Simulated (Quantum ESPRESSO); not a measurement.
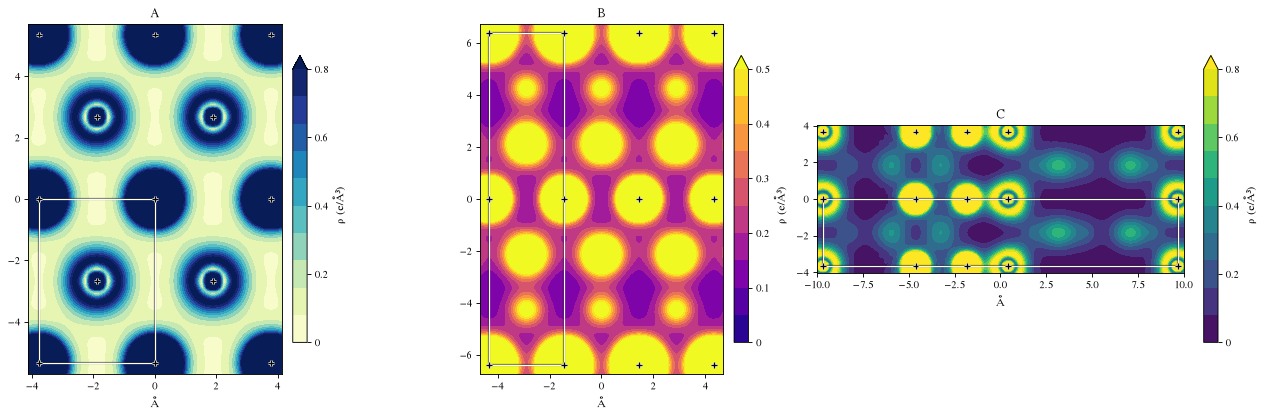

The valence charge density (pseudo) of 3 systems, each on a plane through atoms (crosses mark nuclei in the plane).

Theory: Kohn-Sham DFT of a periodic cell, PBE, SSSP 1.3 efficiency PBE in Quantum ESPRESSO 7.5.

System 1: CuAu, the (010) plane of the conventional cell. Space group R-3m; a cell that goes back to a database of computed crystals (as listed there, or changed since), not necessarily the ambient phase.

```
CELL_PARAMETERS angstrom
2.88611 0.00000 0.00000
-1.44306 2.49945 0.00000
0.00000 0.00000 12.76851
ATOMIC_POSITIONS crystal
Au 0.00000 0.00000 0.00000
Au 0.66667 0.33333 0.33333
Au 0.33333 0.66667 0.66667
Cu 0.33333 0.66667 0.16667
Cu 0.00000 0.00000 0.50000
Cu 0.66667 0.33333 0.83333
```

System 2: PbSe, the (011) plane of the conventional cell. Space group Pm-3m; a cell that goes back to a database of computed crystals (as listed there, or changed since), not necessarily the ambient phase.

System 3: CrCuSe2, the (11̄0) plane of the conventional cell. Space group R3m; not relaxed (largest force 0.8 eV/Å); spin-polarised.

```
CELL_PARAMETERS angstrom
3.67600 0.00000 0.00000
-1.83800 -3.18351 0.00000
0.00000 0.00000 -19.37000
ATOMIC_POSITIONS crystal
Se 0.00000 0.00000 0.73900
Se 0.33333 0.66667 0.40567
Se 0.66667 0.33333 0.07233
Se 0.33333 0.66667 0.92767
Se 0.66667 0.33333 0.59433
Se 0.00000 0.00000 0.26100
Cu 0.33333 0.66667 0.81067
Cu 0.66667 0.33333 0.47733
Cu 0.00000 0.00000 0.14400
Cr 0.33333 0.66667 0.66667
Cr 0.66667 0.33333 0.33333
Cr 0.00000 0.00000 0.00000
```

Q: Match each panel to its system.

A: Panel A is system 2, PbSe: the plane holds Pb and Se. Pb–Se (3.28 Å): ρ is about 0.15 e/Å³ halfway. Panel B is system 1, CuAu: the plane holds Au and Cu. Au–Au (2.89 Å): ρ at the midpoint is about 0.29 e/Å³. Panel C is system 3, CrCuSe2: the plane holds Se, Cu and Cr. Cu–Se (2.27 Å): ρ at the midpoint is about 0.61 e/Å³.

Timing: 3 timed runs behind this (PBE single point; inputs of 2 to 4 atoms) took 17 s to 20 min of wall time each, on 2 MPI ranks of Intel Xeon 6975P-C (Granite Rapids) or Intel Xeon Platinum 8488C (Sapphire Rapids). The hosts were shared, so the times are rough.
